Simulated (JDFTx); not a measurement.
# Geometry relaxation, with input and output: Ti (part 2 of 2)

Continued. System: Ti (1 atom in the cell). Method: Kohn-Sham DFT of a periodic cell, PBEsol, PseudoDojo-SR-PBEsol-0.4.1-standard, no spin polarisation (JDFTx 1.7.0 (patched build)); cutoff 1142.88 eV, 11×11×11 k-mesh, fermi-dirac of 0.05 eV. The structure derives from an entry of the Crystallography Open Database.

Geometry of the input (Å; fractional positions):
```
-1.6410  1.6410  1.6410
1.6410  -1.6410  1.6410
1.6410  1.6410  -1.6410
Ti 0.0000  0.0000  0.0000
```

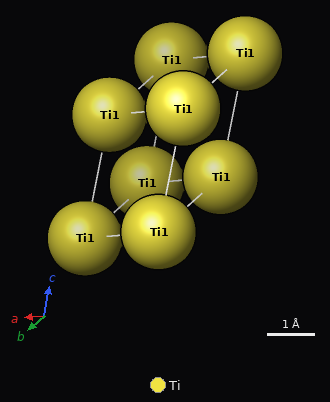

**Figure 1.** The geometry at step 2 of the log (spheres-only view of the cell of the calculation, seen at an oblique angle; atoms are numbered from 1 in the order of the input).

The program's output, continued
```
-------------------------------------
     Etot =      -58.2815074704852591
       TS =        0.0008138167408426
-------------------------------------
        F =      -58.2823212872261038

LatticeMinimize: Iter:   1  F: -58.282321287226104  |grad|_K:  8.173e-03  alpha:  3.000e+00  linmin: -1.000e+00

#--- Lowdin population analysis ---
# oxidation-state Ti +0.122

-------- Electronic minimization -----------
Will mix electronic density at each iteration.
	FillingsUpdate:  mu: +0.474273167  nElectrons: 12.000000
	FillingsUpdate:  mu: +0.504971206  nElectrons: 12.000000
SCF: Cycle:  0   F: -58.282915269809621   dF: -1.747e-03   |Residual|: 8.192e-03   |deigs|: 1.805e-03
	FillingsUpdate:  mu: +0.506531669  nElectrons: 12.000000
SCF: Cycle:  1   F: -58.282989484727203   dF: -7.421e-05   |Residual|: 2.114e-03   |deigs|: 2.539e-03
	FillingsUpdate:  mu: +0.506823125  nElectrons: 12.000000
SCF: Cycle:  2   F: -58.282991758348302   dF: -2.274e-06   |Residual|: 1.036e-03   |deigs|: 4.392e-04
	FillingsUpdate:  mu: +0.506827814  nElectrons: 12.000000
SCF: Cycle:  3   F: -58.282991941214355   dF: -1.829e-07   |Residual|: 1.735e-04   |deigs|: 4.728e-05
	FillingsUpdate:  mu: +0.506837382  nElectrons: 12.000000
SCF: Cycle:  4   F: -58.282992016407846   dF: -7.519e-08   |Residual|: 8.423e-05   |deigs|: 2.085e-05
	FillingsUpdate:  mu: +0.506818468  nElectrons: 12.000000
SCF: Cycle:  5   F: -58.282992027758866   dF: -1.135e-08   |Residual|: 7.642e-05   |deigs|: 7.017e-05
	FillingsUpdate:  mu: +0.506825275  nElectrons: 12.000000
SCF: Cycle:  6   F: -58.282992039336833   dF: -1.158e-08   |Residual|: 8.988e-06   |deigs|: 9.554e-05
	FillingsUpdate:  mu: +0.506825079  nElectrons: 12.000000
SCF: Cycle:  7   F: -58.282992040389964   dF: -1.053e-09   |Residual|: 7.492e-06   |deigs|: 4.684e-05
	FillingsUpdate:  mu: +0.506824744  nElectrons: 12.000000
SCF: Cycle:  8   F: -58.282992040943221   dF: -5.533e-10   |Residual|: 1.040e-05   |deigs|: 1.447e-05
	FillingsUpdate:  mu: +0.506825067  nElectrons: 12.000000
SCF: Cycle:  9   F: -58.282992041093955   dF: -1.507e-10   |Residual|: 2.635e-06   |deigs|: 1.269e-05
SCF: Converged (|Delta E|<1.000000e-09 for 2 iters).

Setting wave functions to eigenvectors of Hamiltonian
# Lattice vectors:
R =
[     -3.03307      3.03307      3.03307  ]
[      3.03307     -3.03307      3.03307  ]
[      3.03307      3.03307     -3.03307  ]
unit cell volume = 111.611

# Strain tensor in Cartesian coordinates:
[   -0.0219184            0            0  ]
[            0   -0.0219184            0  ]
[            0            0   -0.0219184  ]

# Stress tensor in Cartesian coordinates [Eh/a0^3]:
[  1.68134e-06            0            0  ]
[            0  1.68134e-06            0  ]
[            0            0  1.68134e-06  ]

# Ionic positions in lattice coordinates:
ion Ti   0.000000000000000   0.000000000000000   0.000000000000000 1

# Forces in Cartesian coordinates:
force Ti  -0.000000000000000  -0.000000000000000  -0.000000000000000 1

# Energy components:
   Eewald =      -43.1946401120184618
       EH =       11.7677104115341873
     Eloc =      -43.1984187476701749
      Enl =        0.4343203326162216
      Exc =       -8.6573757966151792
 Exc_core =        1.0143045395395327
       KE =       23.5518184166749762
-------------------------------------
     Etot =      -58.2822809559389015
       TS =        0.0007110851550564
-------------------------------------
        F =      -58.2829920410939550

LatticeMinimize: Iter:   2  F: -58.282992041093955  |grad|_K:  6.603e-05  alpha:  1.000e+00  linmin: -1.000e+00

#--- Lowdin population analysis ---
# oxidation-state Ti +0.110

-------- Electronic minimization -----------
Will mix electronic density at each iteration.
	FillingsUpdate:  mu: +0.506825067  nElectrons: 12.000000
	FillingsUpdate:  mu: +0.507060795  nElectrons: 12.000000
SCF: Cycle:  0   F: -58.282992067878403   dF: -1.022e-07   |Residual|: 5.170e-05   |deigs|: 1.058e-05
	FillingsUpdate:  mu: +0.507070511  nElectrons: 12.000000
SCF: Cycle:  1   F: -58.282992077899571   dF: -1.002e-08   |Residual|: 1.660e-05   |deigs|: 2.076e-05
	FillingsUpdate:  mu: +0.507073408  nElectrons: 12.000000
SCF: Cycle:  2   F: -58.282992078419802   dF: -5.202e-10   |Residual|: 6.827e-06   |deigs|: 1.302e-05
	FillingsUpdate:  mu: +0.507073421  nElectrons: 12.000000
SCF: Cycle:  3   F: -58.282992078543828   dF: -1.240e-10   |Residual|: 1.557e-06   |deigs|: 4.563e-05
SCF: Converged (|Delta E|<1.000000e-09 for 2 iters).

Setting wave functions to eigenvectors of Hamiltonian
# Lattice vectors:
R =
[     -3.03265      3.03265      3.03265  ]
[      3.03265     -3.03265      3.03265  ]
[      3.03265      3.03265     -3.03265  ]
unit cell volume = 111.564

# Strain tensor in Cartesian coordinates:
[   -0.0220555            0            0  ]
[            0   -0.0220555            0  ]
[            0            0   -0.0220555  ]

# Stress tensor in Cartesian coordinates [Eh/a0^3]:
[  8.16606e-08            0            0  ]
[            0  8.16606e-08            0  ]
[            0            0  8.16606e-08  ]

# Ionic positions in lattice coordinates:
ion Ti   0.000000000000000   0.000000000000000   0.000000000000000 1

# Forces in Cartesian coordinates:
force Ti  -0.000000000000000  -0.000000000000000   0.000000000000000 1

# Energy components:
   Eewald =      -43.2006979473352217
       EH =       11.7649382407612286
     Eloc =      -43.1898970083776632
      Enl =        0.4342850655266649
      Exc =       -8.6575560883153138
 Exc_core =        1.0143045457309103
       KE =       23.5523414032182856
-------------------------------------
     Etot =      -58.2822817887911171
       TS =        0.0007102897527140
-------------------------------------
        F =      -58.2829920785438276

LatticeMinimize: Iter:   3  F: -58.282992078543828  |grad|_K:  3.206e-06  alpha:  1.000e+00  linmin: -1.000e+00

#--- Lowdin population analysis ---
# oxidation-state Ti +0.110

-------- Electronic minimization -----------
Will mix electronic density at each iteration.
	FillingsUpdate:  mu: +0.507073421  nElectrons: 12.000000
	FillingsUpdate:  mu: +0.507084780  nElectrons: 12.000000
SCF: Cycle:  0   F: -58.282992078246991   dF: -4.541e-11   |Residual|: 1.566e-06   |deigs|: 3.367e-05
	FillingsUpdate:  mu: +0.507085061  nElectrons: 12.000000
SCF: Cycle:  1   F: -58.282992078480326   dF: -2.333e-10   |Residual|: 7.517e-07   |deigs|: 6.344e-05
SCF: Converged (|Delta E|<1.000000e-09 for 2 iters).

Setting wave functions to eigenvectors of Hamiltonian
LatticeMinimize: 	Wolfe criterion not satisfied: alpha: 1  (E-E0)/|gdotd0|: 0.363274  gdotd/gdotd0: -0.845259 (taking cubic step)

-------- Electronic minimization -----------
Will mix electronic density at each iteration.
	FillingsUpdate:  mu: +0.507085061  nElectrons: 12.000000
	FillingsUpdate:  mu: +0.507077240  nElectrons: 12.000000
SCF: Cycle:  0   F: -58.282992078462982   dF: -1.797e-11   |Residual|: 1.792e-06   |deigs|: 3.445e-05
	FillingsUpdate:  mu: +0.507076909  nElectrons: 12.000000
SCF: Cycle:  1   F: -58.282992078570302   dF: -1.073e-10   |Residual|: 6.146e-07   |deigs|: 4.337e-05
SCF: Converged (|Delta E|<1.000000e-09 for 2 iters).

Setting wave functions to eigenvectors of Hamiltonian
# Lattice vectors:
R =
[     -3.03264      3.03264      3.03264  ]
[      3.03264     -3.03264      3.03264  ]
[      3.03264      3.03264     -3.03264  ]
unit cell volume = 111.564

# Strain tensor in Cartesian coordinates:
[   -0.0220572            0            0  ]
[            0   -0.0220572            0  ]
[            0            0   -0.0220572  ]

# Stress tensor in Cartesian coordinates [Eh/a0^3]:
[   -5.744e-08            0            0  ]
[            0   -5.744e-08            0  ]
[            0            0   -5.744e-08  ]

# Ionic positions in lattice coordinates:
ion Ti   0.000000000000000   0.000000000000000   0.000000000000000 1

# Forces in Cartesian coordinates:
force Ti   0.000000000000000  -0.000000000000000   0.000000000000000 1

# Energy components:
   Eewald =      -43.2007708148846135
       EH =       11.7648965847971745
     Eloc =      -43.1897792082034186
      Enl =        0.4342845470256244
      Exc =       -8.6575567445386259
 Exc_core =        1.0143045458036029
       KE =       23.5523392954177844
-------------------------------------
     Etot =      -58.2822817945824738
       TS =        0.0007102839878308
-------------------------------------
        F =      -58.2829920785703024

LatticeMinimize: Iter:   4  F: -58.282992078570302  |grad|_K:  2.255e-06  alpha:  2.637e-01  linmin:  1.000e+00
LatticeMinimize: Converged (|Delta F|<1.000000e-06 for 2 iters).

#--- Lowdin population analysis ---
# oxidation-state Ti +0.110

Dumping 'run.eigStats' ...
	eMin: -1.556390 at state 0 ( [ +0.000000 +0.000000 +0.000000 ] spin 0 )
	HOMO: +0.506260 at state 18 ( [ +0.090909 +0.090909 +0.272727 ] spin 0 )
	mu  : +0.507077
	LUMO: +0.507854 at state 28 ( [ +0.090909 +0.363636 -0.363636 ] spin 0 )
	eMax: +1.162321 at state 0 ( [ +0.000000 +0.000000 +0.000000 ] spin 0 )
	HOMO-LUMO gap: +0.001594
	Optical gap  : +0.003206 at state 33 ( [ +0.090909 -0.454545 -0.454545 ] spin 0 )
Done!
```

Trajectory as extended XYZ (Å, eV, eV/Å), 5 frames, from step=0 to step=4
```
1
Lattice="-1.6410 1.6410 1.6410 1.6410 -1.6410 1.6410 1.6410 1.6410 -1.6410" Properties=species:S:1:pos:R:3:forces:R:3 step=0 energy=-1585.93579
Ti    0.0000    0.0000    0.0000    0.0000   0.0000   0.0000
1
Lattice="-1.6355 1.6355 1.6355 1.6355 -1.6355 1.6355 1.6355 1.6355 -1.6355" Properties=species:S:1:pos:R:3:forces:R:3 step=1 energy=-1585.94276
Ti    0.0000    0.0000    0.0000    0.0000   0.0000   0.0000
1
Lattice="-1.6050 1.6050 1.6050 1.6050 -1.6050 1.6050 1.6050 1.6050 -1.6050" Properties=species:S:1:pos:R:3:forces:R:3 step=2 energy=-1585.96101
Ti    0.0000    0.0000    0.0000    0.0000   0.0000   0.0000
1
Lattice="-1.6048 1.6048 1.6048 1.6048 -1.6048 1.6048 1.6048 1.6048 -1.6048" Properties=species:S:1:pos:R:3:forces:R:3 step=3 energy=-1585.96101
Ti    0.0000    0.0000    0.0000    0.0000   0.0000   0.0000
1
Lattice="-1.6048 1.6048 1.6048 1.6048 -1.6048 1.6048 1.6048 1.6048 -1.6048" Properties=species:S:1:pos:R:3:forces:R:3 step=4 energy=-1585.96101
Ti    0.0000    0.0000    0.0000    0.0000   0.0000   0.0000
```

Summary

```tsv
quantity	value
outcome	converged
space group (tolerance 0.01 Å)	Im-3m (229)
electrons treated	12
free energy	−1585.9610 eV
Fermi energy	13.798 eV
gap on the k-point mesh	none (metallic)
pressure	0.00 GPa
final volume	16.53 Å³
largest force (length of the vector) at the end	under 0.001 eV/Å
final cell	a = 2.780 Å, b = 2.780 Å, c = 2.780 Å, α = 109.47°, β = 109.47°, γ = 109.47°
hardware	1 thread of Arm Neoverse V1, 24 GiB of memory available, shared host
```
